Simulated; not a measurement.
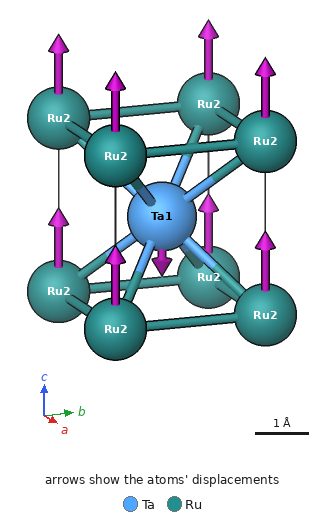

One vibrational mode of a crystal of TaRu at the zone centre. The purple arrows are the displacements of the atoms (eigenvector over the root of the mass), of arbitrary overall length and sign. Style: ball-and-stick. Shown: the cell of the calculation, slightly off an axis.

Computed with DFT PBEsol, scalar-relativistic, plane waves, PAW.

The input:
```yaml
crystal:
  lattice:
    - [3.0273053636, 0.0, 0.0]
    - [0.0, 3.0273053636, 0.0]
    - [0.0, 0.0, 3.3835628411]
  atoms:
    - { symbol: Ta, position: [0.5, 0.5, 0.5] }
    - { symbol: Ru, position: [0.0, 0.0, 0.0] }
basis:
  ecutwfc: 420
kpoints:
  mp_grid: { grid: [16, 16, 12] }
hamiltonian:
  xc: pbesol
scf:
  occupations: { method: fermi_dirac, width: 0.15 }
output:
  eigenvalues: true
phonons:
  method: dfpt
  eigenvectors: true
  qmesh: [4, 4, 4]
  temperatures: { t_max: 1000, t_step: 100 }
  qpath:
    path:
      - [[0.0, 0.0, 0.0], [0.0, 0.5, 0.0], [0.5, 0.5, 0.0], [0.0, 0.0, 0.0], [0.0, 0.0, 0.5], [0.0, 0.5, 0.5], [0.5, 0.5, 0.5], [0.0, 0.0, 0.5]]
      - [[0.0, 0.5, 0.0], [0.0, 0.5, 0.5]]
      - [[0.5, 0.5, 0.0], [0.5, 0.5, 0.5]]
    npoints: 8
```

Run as
```bash
dft run input.yaml --threads 2 --pin off --max-ram 7168MiB --backend cpu --events-out ev --progress --plain --runs-dir out
```

The frequencies depend somewhat on the k-mesh and the smearing.

### Describe the mode and give its frequency.

This is the A₂u mode at 151 cm⁻¹, the lowest optical level, infrared-active by symmetry. The Ru sublattice moves against the Ta sublattice, along c; the kinetic energy is shared as Ru 64 %, Ta 36 %. In this calculation the crystal has no gap, so free carriers would screen its infrared response.

The PBEsol phonon run behind this took 43 min of wall time on 2 threads of Arm Neoverse V1, with a peak memory of 4.1 GiB. The host was shared, and the program was a development build.
